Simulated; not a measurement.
**Mending a single-point calculation on CoSi2**

System: CoSi2 (3 atoms in the cell).
Method of the first run: DFT, PBE, plane waves, PAW, no spin polarisation.

The structure derives from an entry of the Crystallography Open Database. Some settings of this run were made unusual or wrong on purpose. Text and figures count atoms from 1; the logs count them from 0 in places.

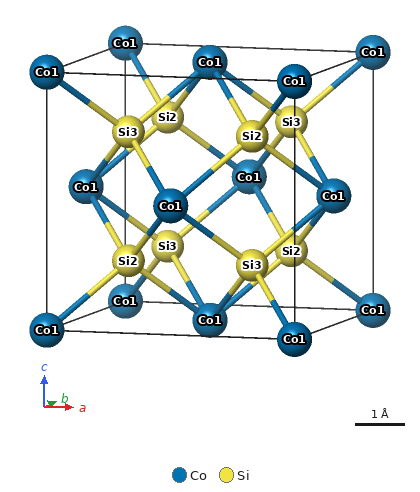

The structure (ball-and-stick view of the cell 4 times as large as that of the calculation, set on its symmetry axes, seen slightly off an axis; atoms are numbered from 1 in the order of the input). Near neighbours in the crystal (not all of them lie inside the picture): Co has 8 Si at 2.32 Å; Si has 4 Co at 2.32 Å.

**The input, the first run**
```yaml
crystal:
  lattice:
    - [0.0, 2.6799390576, 2.6799390576]
    - [2.6799390576, 0.0, 2.6799390576]
    - [2.6799390576, 2.6799390576, 0.0]
  atoms:
    - { symbol: Co, position: [0.0, 0.0, 0.0] }
    - { symbol: Si, position: [0.25, 0.25, 0.25] }
    - { symbol: Si, position: [0.75, 0.75, 0.75] }
basis:
  ecutwfc: 420
  ecutrho_ratio: 1
kpoints:
  mp_grid: { grid: [12, 12, 12] }
hamiltonian:
  xc: pbe
scf:
  occupations: { method: gaussian, width: 0.15 }
  max_iter: 100
output:
  forces: true
  eigenvalues: true
  stress: true
```

Command:
```bash
dft run input.yaml --threads 1 --pin off --max-ram 2560MiB --backend cpu --events-out ev --progress --plain --runs-dir out
```

Hardware: 1 thread of Intel Xeon (Sapphire Rapids), 32 GiB of memory available, shared host.

**Output, shortened to warnings, some set-up lines, iterations and results (the first run)**
```
Warning: basis.ecutrho_ratio = 1 (ecutrho = 420 eV) is below the records' recommended 1680 eV
Basis set: ecut = 420 eV, 749 PW (Γ), exchange–correlation on 40×40×40 points (8 copies of the dense FFT grid, shifted against one another)
Symmetry: 48 space group operations
k-points: 72 of 1728
Initial density: superposition of atomic densities (neutral atoms: chi_scale 0, normalization atom), corrected by the library's trained network
[...]
SCF iter   1: F=—  HF=-6400.395109 eV  |F-HF|=—  |Δ(HF+E_count)|=         —  Δρ=2.27e-2  dr2=1.23e-1  ethr=1.77e-3  ⟨swp⟩=5.0  Hψ=6204  notcnv=0
SCF iter   2: F=—  HF=-6400.427975 eV  |F-HF|=—  |Δ(HF+E_count)|=   3.29e-2  Δρ=4.01e-2  dr2=3.90e-1  ethr=4.90e-4  ⟨swp⟩=2.5  Hψ=2940  notcnv=0  defer=26  recentre
SCF iter   3: F=—  HF=-6400.385850 eV  |F-HF|=—  |Δ(HF+E_count)|=   4.21e-2  Δρ=5.06e-3  dr2=6.56e-3  ethr=4.90e-4  ⟨swp⟩=2.3  Hψ=2045  notcnv=0  defer=26
SCF iter   4: F=—  HF=-6400.385367 eV  |F-HF|=—  |Δ(HF+E_count)|=   4.84e-4  Δρ=1.00e-3  dr2=2.60e-4  ethr=2.62e-5  ⟨swp⟩=1.1  Hψ=1692  notcnv=0  defer=22
SCF iter   5: F=—  HF=-6400.385343 eV  |F-HF|=—  |Δ(HF+E_count)|=   2.39e-5  Δρ=1.21e-4  dr2=3.96e-6  ethr=1.04e-6  ⟨swp⟩=2.0  Hψ=1401  notcnv=0  defer=22
SCF iter   6: F=—  HF=-6400.386747 eV  |F-HF|=—  |Δ(HF+E_count)|=   1.40e-3  Δρ=4.39e-5  dr2=9.14e-7  ethr=1.58e-8  ⟨swp⟩=2.4  Hψ=2158  notcnv=0  defer=8
SCF iter   7: F=—  HF=-6400.386747 eV  |F-HF|=—  |Δ(HF+E_count)|=   1.03e-7  Δρ=3.51e-5  dr2=2.85e-7  ethr=3.65e-9  ⟨swp⟩=2.3  Hψ=1771  notcnv=0  defer=8
SCF iter   8: F=-6400.386746 eV  HF=-6400.386746 eV  |F-HF|=2.40e-8  |Δ(HF+E_count)|=   1.45e-8  Δρ=1.10e-5  dr2=2.93e-8  ethr=4.00e-10  ⟨swp⟩=4.9  Hψ=4134  notcnv=0
SCF 1 converged in 8 iterations: F = -6400.386746 eV  dr2 = 2.93e-8
SCF converged after 8 iterations
Free energy (F): -6400.386746 eV
Harris-Foulkes:  -6400.386746 eV  (|F-HF|=2.40e-8)
Internal energy: -6400.375926 eV  (E = F + TS)
E sigma→0 (E₀):  -6400.381336 eV
Entropy (-TS):   -0.010821 eV (-3.607 meV/atom)
Fermi energy:    12.827921 eV
--- Per-component energies (eV) ---
  E_band       = -283.703473
  E_kinetic    = 547.594446
  E_local      = -4099.824702  (includes V_loc(G=0)·N_el)
  E_nonlocal   = 503.506938
  E_hartree    = 1786.652062
  E_xc         = -274.195770
  E_vxc        = -305.310012  (∫ρ·V_xc dr)
  E_paw        = -2542.991794  (= ΣΔE_a)
  E_vpaw       = -498.652754  (= ΣTr[D̂ρ^β])
  E_aug_tail   = -4.308199  (compensation charges beyond the density's cutoff)
  E_ewald      = -2316.808907
  E_smearing   = -0.010821  (= −TS)
  E_closure    = 0.000000  (closes the sum)
  Σ components = -6400.386746   (vs F -6400.386746, Δ=0.00e0)
--- Forces (eV/Å), atoms counted from 1 ---
  atom   1  Co     0.00000000     0.00000000    -0.00000000
  atom   2  Si     0.00000000    -0.00000000     0.00000000
  atom   3  Si    -0.00000000     0.00000000     0.00000000
  max |Σ_I F_I| component: 2.78e-17 eV/Å
--- Stress (GPa, compression-positive) ---
       17.547377      -0.000000       0.000000
       -0.000000      17.547377      -0.000000
        0.000000       0.000000      17.547377
  P = ⅓ Tr σ = 17.5474 GPa (175.474 kbar)
settings of this run that can trade accuracy for cost: basis.ecutrho_ratio < 4. Do not mix this run's numbers with those of runs without the same settings; the input reference describes each key
```

**What should be changed in this input?**

The input was spoiled on purpose: a density cutoff below the usual four times the waves' (`basis.ecutrho_ratio`). The density grid cannot represent the products of the waves. The program still converged; that alone doesn't make its numbers results for the intended system. Warnings of the run: the cutoff is below the recommended one.

A run of the same system that converges differs from this input as follows (lines with − go, lines with + come):
```diff
-  ecutrho_ratio: 1
-  max_iter: 100
```

**Output, shortened to warnings, some set-up lines, iterations and results (the second run)**
```
Basis set: ecut = 420 eV, 749 PW (Γ), exchange–correlation on 54×54×54 points (8 copies of the dense FFT grid, shifted against one another)
Symmetry: 48 space group operations
k-points: 72 of 1728
Initial density: superposition of atomic densities (neutral atoms: chi_scale 0, normalization atom), corrected by the library's trained network
[...]
SCF iter   1: F=—  HF=-6399.182510 eV  |F-HF|=—  |Δ(HF+E_count)|=         —  Δρ=6.46e-3  dr2=1.61e-2  ethr=1.77e-3  ⟨swp⟩=5.0  Hψ=6204  notcnv=0
SCF iter   2: F=—  HF=-6399.181720 eV  |F-HF|=—  |Δ(HF+E_count)|=   7.91e-4  Δρ=3.29e-3  dr2=5.15e-3  ethr=6.43e-5  ⟨swp⟩=1.0  Hψ=1802  notcnv=0
SCF iter   3: F=—  HF=-6399.181530 eV  |F-HF|=—  |Δ(HF+E_count)|=   1.89e-4  Δρ=8.73e-4  dr2=2.16e-4  ethr=2.06e-5  ⟨swp⟩=1.7  Hψ=1503  notcnv=0
SCF iter   4: F=—  HF=-6399.181597 eV  |F-HF|=—  |Δ(HF+E_count)|=   6.68e-5  Δρ=4.06e-4  dr2=5.37e-5  ethr=8.65e-7  ⟨swp⟩=2.5  Hψ=2043  notcnv=0
SCF iter   5: F=—  HF=-6399.181592 eV  |F-HF|=—  |Δ(HF+E_count)|=   4.92e-6  Δρ=1.07e-4  dr2=5.32e-6  ethr=2.15e-7  ⟨swp⟩=2.3  Hψ=1650  notcnv=0
SCF iter   6: F=—  HF=-6399.181596 eV  |F-HF|=—  |Δ(HF+E_count)|=   3.62e-6  Δρ=1.13e-4  dr2=3.16e-6  ethr=2.13e-8  ⟨swp⟩=2.4  Hψ=1796  notcnv=0
SCF iter   7: F=—  HF=-6399.181596 eV  |F-HF|=—  |Δ(HF+E_count)|=   1.29e-7  Δρ=3.00e-5  dr2=2.61e-7  ethr=1.26e-8  ⟨swp⟩=2.4  Hψ=1601  notcnv=0
SCF iter   8: F=-6399.181596 eV  HF=-6399.181596 eV  |F-HF|=1.89e-8  |Δ(HF+E_count)|=   1.74e-8  Δρ=9.78e-6  dr2=2.36e-8  ethr=4.00e-10  ⟨swp⟩=4.7  Hψ=4096  notcnv=0
SCF 1 converged in 8 iterations: F = -6399.181596 eV  dr2 = 2.36e-8
SCF converged after 8 iterations
Free energy (F): -6399.181596 eV
Harris-Foulkes:  -6399.181596 eV  (|F-HF|=1.89e-8)
Internal energy: -6399.170944 eV  (E = F + TS)
E sigma→0 (E₀):  -6399.176270 eV
Entropy (-TS):   -0.010652 eV (-3.551 meV/atom)
Fermi energy:    12.829454 eV
--- Per-component energies (eV) ---
  E_band       = -284.918629
  E_kinetic    = 547.355948
  E_local      = -4098.553157  (includes V_loc(G=0)·N_el)
  E_nonlocal   = 501.183659
  E_hartree    = 1783.091995
  E_xc         = -274.038814
  E_vxc        = -305.174715  (∫ρ·V_xc dr)
  E_paw        = -2541.401826  (= ΣΔE_a)
  E_vpaw       = -495.901815  (= ΣTr[D̂ρ^β])
  E_aug_tail   = 0.000158  (compensation charges beyond the density's cutoff)
  E_ewald      = -2316.808907
  E_smearing   = -0.010652  (= −TS)
  E_closure    = 0.000000  (closes the sum)
  Σ components = -6399.181596   (vs F -6399.181596, Δ=0.00e0)
--- Forces (eV/Å), atoms counted from 1 ---
  atom   1  Co    -0.00000000     0.00000000     0.00000000
  atom   2  Si     0.00000000    -0.00000000     0.00000000
  atom   3  Si     0.00000000     0.00000000    -0.00000000
  max |Σ_I F_I| component: 9.25e-18 eV/Å
--- Stress (GPa, compression-positive) ---
       -0.001104      -0.000000      -0.000000
       -0.000000      -0.001104      -0.000000
       -0.000000       0.000000      -0.001104
  P = ⅓ Tr σ = -0.0011 GPa (-0.011 kbar)
```

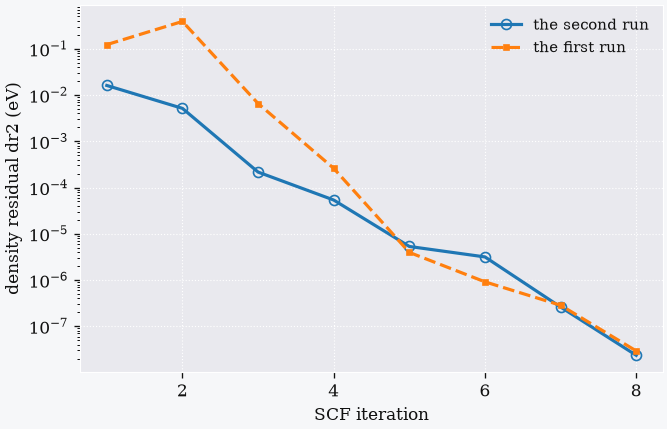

Convergence of the two runs: density residual dr2 against the SCF iteration. The second run takes 8 iterations in all, and the first run takes 8.

**The two runs side by side**

```csv
quantity,the first run,the second run
outcome,converged,converged
free energy per atom (eV),−2133.4622,−2133.0605
"energy per atom, smearing taken to zero (eV)",−2133.4604,−2133.0588
gap on the mesh (eV),0.00,0.00
pressure (GPa),17.55,0.00
largest force (eV/Å),0.000,0.000
SCF iterations,8,8
irreducible k-points,72,72
plane waves at Γ,749,749
wall time (shared host),3 s,2 s
```

The free energy of the second run is 401.7 meV per atom higher, which comes mainly from the change of cutoff or grids; a solver setting shouldn't move a converged energy. The pressure goes from 17.55 to 0.00 GPa. The number of SCF iterations is the same. On the same kind of shared host the second run took about 0.68 times as long.

Notes on the second run: The run has no spin polarisation, so a magnetic state may lie lower.
